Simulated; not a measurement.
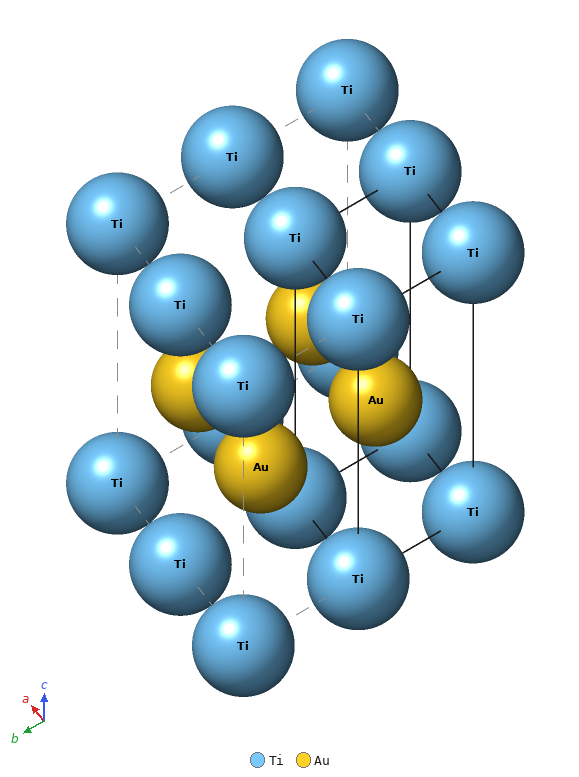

Drawn in the spheres-only manner and seen from a general direction. The solid frame is a single conventional unit cell within a 2×2×1 block. Cell: a = 2.915 Å, b = 2.915 Å, c = 4.782 Å, α = 90.00°, β = 90.00°, γ = 120.00°.

Chemical formula TiAu. It is primitive hexagonal, space group P-6m2 (No. 187). One cell contains 1 Ti, 1 Au, 2 atoms in all. Ti sits among six Ti and six Au in an anticuboctahedral arrangement (about 2.9 Å to Ti, 2.9 Å to Au). Au is linked to six Ti and six Au in an anticuboctahedral arrangement (about 2.9 Å to Ti, 2.9 Å to Au).

The structure was taken from a structure listed in the Materials Project. The cell was then strained or its atoms displaced on purpose. A calculation with the program used it as input.

Run time: the run behind this (2 atoms in its input) needed 36 s (wall time) on 3 threads of Arm Neoverse V2, with a peak memory of 0.71 GiB. The host was shared, and the program was a development build.
